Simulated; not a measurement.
# TiBrO: magnetic states

The task, for TiBrO: make a base run at the listed cell, then find which magnetic order is lowest.

Program: an electronic-structure code. Level of theory: DFT PBE+U, scalar-relativistic, plane waves, PAW. These are calculated values, not measurements.

1 further run of the same task is left out (it didn't finish).

**1. The starting structure**

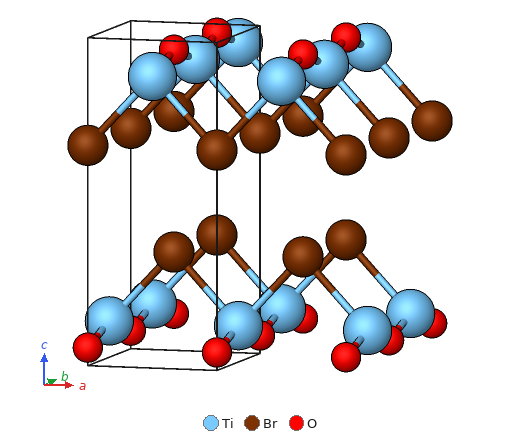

Start, viewed slightly off an axis; titanium blue, bromine brown, oxygen red. 2×2×1 cells are drawn. Atoms on the faces are drawn again on the opposite ones.

Coordinates:

```
Ti Br O
1.0
     3.48700    0.00000    0.00000
     0.00000    3.78700    0.00000
     0.00000    0.00000    8.52900
Ti Br O
2 2 2
Cartesian
  0.0000 1.8935 0.9450
  1.7435 0.0000 7.5840
  1.7435 1.8935 2.7975
  0.0000 0.0000 5.7315
  1.7435 1.8935 8.0599
  0.0000 0.0000 0.4691
```

Source of the structure: the Crystallography Open Database. It is taken as it stands there.

**2. Quick check of gap, pressure and forces**

input.yaml reads:

```yaml
crystal:
  lattice:
    - [3.487, 0.0, 0.0]
    - [0.0, 3.787, 0.0]
    - [0.0, 0.0, 8.529]
  atoms:
    - { symbol: Ti, position: [0.0, 0.5, 0.1108], spin: 1.0 }
    - { symbol: Ti, position: [0.5, 0.0, 0.8892], spin: 1.0 }
    - { symbol: Br, position: [0.5, 0.5, 0.328] }
    - { symbol: Br, position: [0.0, 0.0, 0.672] }
    - { symbol: O, position: [0.5, 0.5, 0.945] }
    - { symbol: O, position: [0.0, 0.0, 0.055] }
basis:
  ecutwfc: 420
kpoints:
  mp_grid: { grid: [6, 6, 2] }
hamiltonian:
  xc: pbe
  hubbard: { sites: [{ species: Ti, l: d, u_eff: 4.0 }] }
scf:
  occupations: { method: gaussian, width: 0.1 }
output:
  forces: true
  stress: true
  eigenvalues: true
  populations: true
magnetization:
  spin_polarized: true
```

Command:

```sh
> dft run input.yaml --threads 1 --pin off --max-ram 2560MiB --backend cpu --events-out ev --progress --plain --runs-dir out
```

The log of the run, shortened:

```text
[...]
SCF converged after 17 iterations
Magnetization: 2.0000 μB (26.0000 up, 24.0000 down)
Absolute magnetization: 2.1349 μB (∫|ρ↑−ρ↓|, with the PAW one-centre terms)
Spin contamination: 0.0070 ħ² per cell (⟨S²⟩ above its minimum at these occupations)
Per-site moments (μB) at R_I (Å): [(0.6919001475529933, 0.8053623191988615), (0.6919001475529932, 0.8053623191988614), (-0.00648021530572448, 1.0493682232365733), (-0.006480215305724458, 1.0493682232365729), (-0.017057500744634094, 0.8053623191988614), (-0.017057500744634007, 0.8053623191988615)]
Free energy (F): -11703.271232 eV
[...]
E sigma→0 (E₀):  -11703.271232 eV
Fermi energy:    7.264691 eV
[...]
  atom   4  Br     0.00000000     0.00000000    -0.42603974
  atom   5  O      0.00000000     0.00000000     0.39689855
  atom   6  O      0.00000000     0.00000000    -0.39689855
[...]
--- Stress (GPa, compression-positive) ---
        6.449442       0.000000       0.000000
        0.000000       6.372935       0.000000
        0.000000       0.000000       4.568119
  P = ⅓ Tr σ = 5.7968 GPa (57.968 kbar)
--- Band table (eV; the first three rows and the last of 64) ---
[...]
Occupation matrices written to <dir>
--- Löwdin populations: 6 sites ---
  site symbol       q [e]    m [muB]
     0     Ti     10.7969     1.0224
     1     Ti     10.7969     1.0224
     2     Br      7.2797    -0.0093
     3     Br      7.2797    -0.0093
     4      O      6.8168    -0.0217
     5      O      6.8168    -0.0217
  spilling = 0.004262 (of n_electrons = 50.000000)
```

Wall time 1.8 min (1 thread of Arm Neoverse V2, shared host); peak memory 0.94 GiB.

Site by site:

```csv
atom,moment in the atom's sphere (μB),Löwdin electrons
Ti1,0.69,10.80
Ti2,0.69,10.80
Br3,-0.01,7.28
Br4,-0.01,7.28
O5,-0.02,6.82
O6,-0.02,6.82
```

The Löwdin counts miss 0.21 of the 50 electrons, which the atomic orbitals do not span, so they are no charges.

The probe gives pressure 5.8 GPa, largest force 0.43 eV/Å, gap on this mesh 2.40 eV. By this gap the next run takes a mesh of 8×8×4 and a smearing of 0.02 eV.

**3. The base run, for reference**

Edit input.yaml of step 2 so:

```diff
@@ -6,4 +6,4 @@
   atoms:
-    - { symbol: Ti, position: [0.0, 0.5, 0.1108], spin: 1.0 }
-    - { symbol: Ti, position: [0.5, 0.0, 0.8892], spin: 1.0 }
+    - { symbol: Ti, position: [0.0, 0.5, 0.1108], spin: 0.76 }
+    - { symbol: Ti, position: [0.5, 0.0, 0.8892], spin: 0.76 }
     - { symbol: Br, position: [0.5, 0.5, 0.328] }
@@ -15,3 +15,3 @@
 kpoints:
-  mp_grid: { grid: [6, 6, 2] }
+  mp_grid: { grid: [8, 8, 4] }
 hamiltonian:
@@ -20,3 +20,3 @@
 scf:
-  occupations: { method: gaussian, width: 0.1 }
+  occupations: { method: gaussian, width: 0.02 }
 output:
```

Command:

```sh
> dft run input.yaml --threads 1 --pin off --max-ram 2560MiB --backend cpu --events-out ev --progress --plain --runs-dir out
```

The log of the run:

```text
Warning: RAYON_NUM_THREADS=1 ignored (pool sized by the plan → 1); use --threads N
Ti: projections on atomic orbitals take those of the free atom [Ne] 3s2 3p6 3d2 4s2, of charge +0.00 (hamiltonian.pseudopotentials.projection_atoms); the dataset's partial waves leave at most 4.1e-7 of an orbital's norm unspanned inside its sphere
Br: projections on atomic orbitals take those of the free atom [Ar 3d10] 4s2 4p5, of charge +0.00 (hamiltonian.pseudopotentials.projection_atoms); the dataset's partial waves leave at most 2.8e-6 of an orbital's norm unspanned inside its sphere
O: projections on atomic orbitals take those of the free atom [He] 2s2 2p4, of charge +0.00 (hamiltonian.pseudopotentials.projection_atoms); the dataset's partial waves leave at most 1.9e-8 of an orbital's norm unspanned inside its sphere
Engine: dft, aarch64-unknown-linux-gnu
Pseudopotentials: kind: paw
Pseudopotential: Ti, paw, valence charge 12, recommended cutoff 420 eV (normal), Ti.paw
Pseudopotential: Br, paw, valence charge 7, recommended cutoff 420 eV (normal), Br.paw
Pseudopotential: O, paw, valence charge 6, recommended cutoff 420 eV (normal), O.paw
Functional definition: PBE
  parameter kappa = 0.804
  parameter beta = 0.06672455060314922
  exchange = pbe_x(kappa = kappa, mu = beta*pi^2/3)
  correlation = pbe_c(beta = beta)
Crystal: 6 atoms, lattice volume = 112.628 Å³
Basis set: ecut = 420 eV, 2215 PW (Γ), exchange–correlation on 48×54×120 points (8 copies of the dense FFT grid, shifted against one another)
Bands: 32, of which v1, the nominal top of the filled ones, is band 25 counted from 1 (24 counted from 0)
Symmetry: 8 space group operations
Space group: Pmmn (ITA 59), of the structure as read, at distance tolerance 4.8e-5 Å
Magnetic group: BNS 59.405 (UNI 503), of the structure as read, at distance tolerance 4.8e-5 Å
k-points: 75 of 256
Non-local potential: Ti, projectors of the file, l = 0: 3, l = 1: 2, l = 2: 3, l = 3: 1
Non-local potential: Br, projectors of the file, l = 0: 2, l = 1: 2, l = 2: 2
Non-local potential: O, projectors of the file, l = 0: 2, l = 1: 2, l = 2: 1
PAW form: soft (Blöchl's): semilocal exchange-correlation on the pseudo side does not see the compensation charge
PAW one-centre angular grid: Ti, 590 points (default); XC on 64 Gauss nodes
PAW one-centre angular grid: Br, 110 points (default); XC on 64 Gauss nodes
PAW one-centre angular grid: O, 110 points (default); XC on 64 Gauss nodes
Initial density: superposition of atomic densities (chi_scale 0.1, normalization cell, long waves kept (reshape's long-wave potential 0.10 eV rms))
Starting moments: Σ|m| = 1.52 μB on 2 of 6 sites
Initial wavefunctions: pseudopotential atomic-orbital guess
Functional: x = pbe(κ = 0.804, μ = 0.2195149727645171), c = pbe(β = 0.06672455060314922)
SCF iter   1: F=—  HF=-11701.148508 eV  |F-HF|=—  |Δ(HF+E_count)|=         —  Δρ=2.57e-2 (↑2.57e-2 ↓1.83e-2)  dr2=2.69e0  dr2_m=1.63e-1  M=2.000 μB ∫|m|=2.296 μB  β_m=1.00  ethr=3.10e-3  ⟨swp⟩=6.7  Hψ=21669  notcnv=0
preconditioner: auto → Kerker (q_TF=auto, 2.383 Å⁻¹)  [metal: Δε(μ)=0.005 eV  Ē_g=8.770 eV  σ=0.020 eV  W_gap=0.13  n_scr=26 (ndim 8)  ℏωp=20.3 eV  f_vac=0.030  D(μ)=6.80/eV (n_scr^D=64)]
spin=Collinear: Kerker preconditioning applied to the charge; magnetization (m = ρ↑ − ρ↓) channel mixes plain (no charge-response kernel on spin).
SCF iter   2: F=—  HF=-11701.591781 eV  |F-HF|=—  |Δ(HF+E_count)|=   4.43e-1  Δρ=2.38e-2 (↑2.38e-2 ↓1.31e-2)  dr2=1.79e0  dr2_m=7.47e-2  M=2.000 μB ∫|m|=2.463 μB  β_m=1.00  ethr=3.10e-3  ⟨swp⟩=2.0  Hψ=6747  notcnv=0  defer=288
SCF iter   3: F=—  HF=-11702.032619 eV  |F-HF|=—  |Δ(HF+E_count)|=   4.41e-1  Δρ=1.08e-2 (↑1.08e-2 ↓5.21e-3)  dr2=2.20e-1  dr2_m=2.52e-2  M=2.000 μB ∫|m|=2.370 μB  β_m=0.30  ethr=3.10e-3  ⟨swp⟩=3.2  Hψ=9506  notcnv=0  defer=284
SCF iter   4: F=—  HF=-11702.589462 eV  |F-HF|=—  |Δ(HF+E_count)|=   5.57e-1  Δρ=9.01e-3 (↑9.01e-3 ↓3.48e-3)  dr2=1.32e-1  dr2_m=2.20e-2  M=2.000 μB ∫|m|=2.344 μB  β_m=1.00  ethr=4.40e-4  ⟨swp⟩=2.1  Hψ=6844  notcnv=0  defer=367
SCF iter   5: F=—  HF=-11702.910531 eV  |F-HF|=—  |Δ(HF+E_count)|=   3.21e-1  Δρ=2.66e-3 (↑2.27e-3 ↓2.66e-3)  dr2=3.15e-2  dr2_m=5.89e-4  M=2.000 μB ∫|m|=2.302 μB  β_m=0.30  ethr=2.64e-4  ⟨swp⟩=2.6  Hψ=9592  notcnv=0  defer=367
SCF iter   6: F=—  HF=-11703.083102 eV  |F-HF|=—  |Δ(HF+E_count)|=   1.73e-1  Δρ=2.07e-3 (↑2.07e-3 ↓1.99e-3)  dr2=1.64e-2  dr2_m=8.41e-4  M=2.000 μB ∫|m|=2.266 μB  β_m=0.30  ethr=6.30e-5  ⟨swp⟩=2.7  Hψ=7695  notcnv=0  defer=366
Mixer restart at iter 6: flushing history
spin-set hold released at iteration 6 (site moments contracting): the magnetisation degrees of freedom join the quasi-Newton model from the next iteration; the mixer history was flushed
SCF iter   7: F=—  HF=-11703.173492 eV  |F-HF|=—  |Δ(HF+E_count)|=   9.04e-2  Δρ=1.73e-3 (↑1.73e-3 ↓1.56e-3)  dr2=1.22e-2  dr2_m=8.33e-4  M=2.000 μB ∫|m|=2.244 μB  β_m=0.65  ethr=3.27e-5  ⟨swp⟩=2.2  Hψ=5832  notcnv=0  defer=365
SCF iter   8: F=—  HF=-11703.270515 eV  |F-HF|=—  |Δ(HF+E_count)|=   9.70e-2  Δρ=7.08e-4 (↑7.08e-4 ↓6.22e-4)  dr2=4.19e-3  dr2_m=2.86e-4  M=2.000 μB ∫|m|=2.175 μB  β_m=0.82  ethr=2.44e-5  ⟨swp⟩=2.9  Hψ=8710  notcnv=0  defer=363
SCF iter   9: F=—  HF=-11703.271629 eV  |F-HF|=—  |Δ(HF+E_count)|=   1.11e-3  Δρ=2.78e-4 (↑2.78e-4 ↓2.64e-4)  dr2=1.85e-3  dr2_m=2.42e-5  M=2.000 μB ∫|m|=2.159 μB  β_m=0.91  ethr=8.38e-6  ⟨swp⟩=1.9  Hψ=6392  notcnv=0  defer=360
SCF iter  10: F=—  HF=-11703.271740 eV  |F-HF|=—  |Δ(HF+E_count)|=   1.11e-4  Δρ=1.57e-4 (↑1.13e-4 ↓1.57e-4)  dr2=3.12e-4  dr2_m=1.09e-5  M=2.000 μB ∫|m|=2.149 μB  β_m=0.96  ethr=3.70e-6  ⟨swp⟩=2.0  Hψ=6394  notcnv=0  defer=360
SCF iter  11: F=—  HF=-11703.271710 eV  |F-HF|=—  |Δ(HF+E_count)|=   3.09e-5  Δρ=1.59e-4 (↑1.59e-4 ↓7.97e-5)  dr2=5.82e-5  dr2_m=2.45e-6  M=2.000 μB ∫|m|=2.151 μB  β_m=0.88  ethr=6.24e-7  ⟨swp⟩=2.0  Hψ=6313  notcnv=0  defer=360
SCF iter  12: F=—  HF=-11703.271702 eV  |F-HF|=—  |Δ(HF+E_count)|=   7.90e-6  Δρ=6.82e-5 (↑5.56e-5 ↓6.82e-5)  dr2=1.95e-5  dr2_m=2.81e-7  M=2.000 μB ∫|m|=2.152 μB  β_m=0.80  ethr=1.16e-7  ⟨swp⟩=2.1  Hψ=7152  notcnv=0  defer=358
SCF iter  13: F=—  HF=-11703.271699 eV  |F-HF|=—  |Δ(HF+E_count)|=   2.74e-6  Δρ=2.07e-5 (↑2.07e-5 ↓1.21e-5)  dr2=1.82e-6  dr2_m=7.89e-8  M=2.000 μB ∫|m|=2.153 μB  β_m=0.90  ethr=3.90e-8  ⟨swp⟩=2.1  Hψ=6952  notcnv=0  defer=358
SCF iter  14: F=—  HF=-11703.271699 eV  |F-HF|=—  |Δ(HF+E_count)|=   4.36e-7  Δρ=6.89e-6 (↑6.89e-6 ↓4.33e-6)  dr2=1.34e-7  dr2_m=1.73e-8  M=2.000 μB ∫|m|=2.153 μB  β_m=0.95  ethr=3.65e-9  ⟨swp⟩=2.2  Hψ=7302  notcnv=0  defer=358
SCF iter  15: F=-11703.271699 eV  HF=-11703.271699 eV  |F-HF|=5.73e-9  |Δ(HF+E_count)|=   1.13e-7  Δρ=1.77e-6 (↑1.77e-6 ↓1.17e-6)  dr2=8.63e-9  dr2_m=1.13e-9  M=2.000 μB ∫|m|=2.152 μB  ethr=2.00e-10  ⟨swp⟩=11.5  Hψ=20272  notcnv=0
SCF 1 converged in 15 iterations: F = -11703.271699 eV  dr2 = 8.63e-9
Symmetry: 4 space group operations
k-points: 75 of 256 (time reversal used)
Initial density: read from a saved state, or passed on in memory by an earlier SCF of this step, an earlier step, the calling program or the single point that the run made first
Starting moments: Σ|m| = 1.52 μB on 2 of 6 sites; this step starts from the density that it was given
Initial wavefunctions: those read from a saved state, or passed on in memory by an earlier step or the calling program
iter 1 solved again at ethr=1.73e-11 eV; its pass at ethr=2.00e-6 eV (dr2=8.64e-9 eV) is discarded
SCF iter   1: F=—  HF=-11703.271699 eV  |F-HF|=—  |Δ(HF+E_count)|=         —  Δρ=1.77e-6 (↑1.77e-6 ↓1.17e-6)  dr2=8.63e-9  dr2_m=1.13e-9  M=2.000 μB ∫|m|=2.152 μB  ethr=1.73e-11  ⟨swp⟩=1.0  Hψ=27259  notcnv=0
preconditioner: auto → Resta (q_TF=auto, 2.383 Å⁻¹)  ε∞=5.3  [insulator: Δε(μ)=2.363 eV  Ē_g=9.807 eV  σ=0.020 eV  W_gap=1.00  n_scr=26 (ndim 8)  ℏωp=20.4 eV  f_vac=0.067  D(μ)=0.00/eV (n_scr^D=0)  ε∞_Penn≈5.3]
spin=Collinear: Resta preconditioning applied to the charge; magnetization (m = ρ↑ − ρ↓) channel mixes plain (no charge-response kernel on spin).
SCF iter   2: F=—  HF=-11703.271701 eV  |F-HF|=—  |Δ(HF+E_count)|=   1.78e-6  Δρ=4.18e-5 (↑4.18e-5 ↓3.26e-5)  dr2=9.76e-6  dr2_m=4.44e-8  M=2.000 μB ∫|m|=2.152 μB  ethr=2.00e-6  ⟨swp⟩=1.0  Hψ=17263  notcnv=0
SCF iter   3: F=—  HF=-11703.271699 eV  |F-HF|=—  |Δ(HF+E_count)|=   1.81e-6  Δρ=3.34e-6 (↑2.55e-6 ↓3.34e-6)  dr2=6.60e-8  dr2_m=1.12e-9  M=2.000 μB ∫|m|=2.152 μB  ethr=2.00e-10  ⟨swp⟩=1.8  Hψ=10761  notcnv=0
SCF iter   4: F=-11703.271699 eV  HF=-11703.271699 eV  |F-HF|=6.55e-11  |Δ(HF+E_count)|=   3.31e-8  Δρ=1.65e-7 (↑1.65e-7 ↓1.52e-7)  dr2=1.22e-10  dr2_m=2.52e-12  M=2.000 μB ∫|m|=2.152 μB  ethr=1.48e-10  ⟨swp⟩=1.0  Hψ=10200  notcnv=0
an SCF along what the orbitals of the run's state read of its open shells (or to have them read: on a GPU, or by another smearing), with 4 of the crystal's symmetry operations given up, reached no lower state that the run goes on to. This is no proof of a minimum
k-points: 102 of 256
iter 1 solved again at ethr=1.73e-11 eV; its pass at ethr=2.00e-6 eV (dr2=8.64e-9 eV) is discarded
SCF iter   1: F=—  HF=-11703.271699 eV  |F-HF|=—  |Δ(HF+E_count)|=         —  Δρ=1.77e-6 (↑1.77e-6 ↓1.17e-6)  dr2=8.63e-9  dr2_m=1.13e-9  M=2.000 μB ∫|m|=2.152 μB  ethr=1.73e-11  ⟨swp⟩=1.0  Hψ=37272  notcnv=0
spin=Collinear: Resta preconditioning applied to the charge; magnetization (m = ρ↑ − ρ↓) channel mixes plain (no charge-response kernel on spin).
SCF iter   2: F=—  HF=-11703.271701 eV  |F-HF|=—  |Δ(HF+E_count)|=   2.01e-6  Δρ=4.08e-5 (↑4.08e-5 ↓3.06e-5)  dr2=1.09e-5  dr2_m=5.38e-8  M=2.000 μB ∫|m|=2.152 μB  ethr=2.00e-6  ⟨swp⟩=1.0  Hψ=23580  notcnv=0
SCF iter   3: F=—  HF=-11703.271699 eV  |F-HF|=—  |Δ(HF+E_count)|=   2.04e-6  Δρ=3.74e-6 (↑2.75e-6 ↓3.74e-6)  dr2=7.05e-8  dr2_m=1.27e-9  M=2.000 μB ∫|m|=2.152 μB  ethr=2.00e-10  ⟨swp⟩=2.0  Hψ=15443  notcnv=0
SCF iter   4: F=-11703.271699 eV  HF=-11703.271699 eV  |F-HF|=7.64e-11  |Δ(HF+E_count)|=   3.27e-8  Δρ=1.97e-7 (↑1.97e-7 ↓1.54e-7)  dr2=1.33e-10  dr2_m=3.13e-12  M=2.000 μB ∫|m|=2.152 μB  ethr=1.58e-10  ⟨swp⟩=1.0  Hψ=13872  notcnv=0
an SCF along what the orbitals of the run's state read of its open shells (or to have them read: on a GPU, or by another smearing), with 4 of the crystal's symmetry operations given up (102 k-points in place of 75), reached no lower state that the run goes on to. This is no proof of a minimum
SCF converged after 15 iterations
Magnetization: 2.0000 μB (26.0000 up, 24.0000 down)
Absolute magnetization: 2.1347 μB (∫|ρ↑−ρ↓|, with the PAW one-centre terms)
Spin contamination: 0.0070 ħ² per cell (⟨S²⟩ above its minimum at these occupations)
Per-site moments (μB) at R_I (Å): [(0.6918927353395918, 0.8053623191988615), (0.6918927353395918, 0.8053623191988614), (-0.006440433239937156, 1.0493682232365733), (-0.0064404332399373605, 1.0493682232365729), (-0.017042455750181297, 0.8053623191988614), (-0.017042455750181415, 0.8053623191988615)]
Free energy (F): -11703.271699 eV
Harris-Foulkes:  -11703.271699 eV  (|F-HF|=5.73e-9)
Internal energy: -11703.271699 eV  (E = F + TS)
E sigma→0 (E₀):  -11703.271699 eV
Fermi energy:    7.280090 eV
--- Per-component energies (eV) ---
  E_band       = -522.123347
  E_kinetic    = 1163.692789
  E_local      = -5779.727145  (includes V_loc(G=0)·N_el)
  E_nonlocal   = 252.049889
  E_hartree    = 2458.759950
  E_xc         = -873.324090
  E_vxc        = -641.542185  (∫ρ·V_xc dr)
  E_hubbard    = 4.440688  (on-site DFT+U / exact-exchange correction)
  E_vhub       = -0.439427  (the Hubbard potential's part of the band-sum identity)
  E_paw        = -6903.709984  (= ΣΔE_a)
  E_vpaw       = -433.683403  (= ΣTr[D̂ρ^β])
  E_aug_tail   = 0.005291  (compensation charges beyond the density's cutoff)
  E_ewald      = -2025.459087
  E_smearing   = -0.000000  (= −TS)
  E_closure    = 0.000000  (closes the sum)
  Σ components = -11703.271699   (vs F -11703.271699, Δ=0.00e0)
--- Forces (eV/Å), atoms counted from 1 ---
  atom   1  Ti     0.00000000     0.00000000    -0.02717765
  atom   2  Ti     0.00000000     0.00000000     0.02717765
  atom   3  Br     0.00000000     0.00000000     0.42667729
  atom   4  Br     0.00000000     0.00000000    -0.42667729
  atom   5  O      0.00000000     0.00000000     0.39663472
  atom   6  O      0.00000000     0.00000000    -0.39663472
  max |Σ_I F_I| component: 0.00e0 eV/Å
--- Stress (GPa, compression-positive) ---
        6.444214       0.000000       0.000000
        0.000000       6.371596       0.000000
        0.000000       0.000000       4.566501
  P = ⅓ Tr σ = 5.7941 GPa (57.941 kbar)
--- Band table (eV; the first three rows and the last of 150) ---
  k-point 0 ↑: bands = ["-51.3719", "-51.3425", "-27.8550", "-27.7613", "-27.5495", "-27.5286", "-27.4557", "-27.4324", "-12.3665", "-11.4774", "-8.1100", "-7.9379", "0.7586", "1.4017", "1.6667", "1.9955", "3.1008", "3.7002", "3.7444", "4.6791", "4.7755", "4.9228", "5.0910", "5.2094", "5.2340", "5.4342", "8.4617", "9.3709", "9.9422", "10.0332", "10.1198", "10.1230"]
  k-point 1 ↑: bands = ["-51.3719", "-51.3425", "-27.8550", "-27.7613", "-27.5495", "-27.5286", "-27.4557", "-27.4324", "-12.3664", "-11.4775", "-8.1319", "-7.9140", "0.6814", "1.4018", "1.7483", "1.9956", "3.2775", "3.6903", "3.7443", "4.3652", "4.8409", "4.9170", "5.1558", "5.1738", "5.2164", "5.4429", "8.4617", "9.3708", "9.9022", "10.0015", "10.0714", "10.4130"]
  k-point 2 ↑: bands = ["-51.3720", "-51.3424", "-27.8550", "-27.7613", "-27.5494", "-27.5286", "-27.4557", "-27.4324", "-12.3663", "-11.4775", "-8.1497", "-7.8941", "0.6159", "1.4017", "1.8138", "1.9958", "3.6785", "3.6809", "3.7443", "3.8695", "4.9114", "4.9522", "5.0675", "5.1848", "5.2232", "5.4515", "8.4618", "9.3708", "9.8753", "9.9828", "10.0966", "10.5323"]
  k-point 74 ↓: bands = ["-50.4803", "-50.4803", "-27.5943", "-27.5943", "-26.4505", "-26.4505", "-26.2720", "-26.2720", "-11.3122", "-11.3122", "-7.4553", "-7.4553", "0.5372", "0.5372", "2.4406", "2.4406", "2.7354", "2.7354", "2.7960", "2.7960", "3.9673", "3.9673", "4.3157", "4.3157", "9.6428", "9.6428", "10.2432", "10.2432", "10.9797", "10.9797", "11.3435", "11.3435"]
Occupation matrices written to <dir>
--- Löwdin populations: 6 sites ---
  site symbol       q [e]    m [muB]
     0     Ti     10.7970     1.0224
     1     Ti     10.7970     1.0224
     2     Br      7.2796    -0.0093
     3     Br      7.2796    -0.0093
     4      O      6.8168    -0.0217
     5      O      6.8168    -0.0217
  spilling = 0.004263 (of n_electrons = 50.000000)
```

Run time: 4.5 min. Hardware: 1 thread of Arm Neoverse V2, shared host; peak memory 1.8 GiB.

Per atom:

```csv
atom,moment in the atom's sphere (μB),Löwdin electrons
Ti1,0.69,10.80
Ti2,0.69,10.80
Br3,-0.01,7.28
Br4,-0.01,7.28
O5,-0.02,6.82
O6,-0.02,6.82
```

The Löwdin counts miss 0.21 of the 50 electrons, which the atomic orbitals do not span, so they are no charges.

This run gives -1950.5453 eV/atom at zero smearing, pressure 5.79 GPa, largest force 0.427 eV/Å and a gap of 2.36 eV on the mesh. Site moments in spheres: Ti +0.69 (×2) μB; cell moment 2.00 μB.

(Part 1 of 4 ends here.)
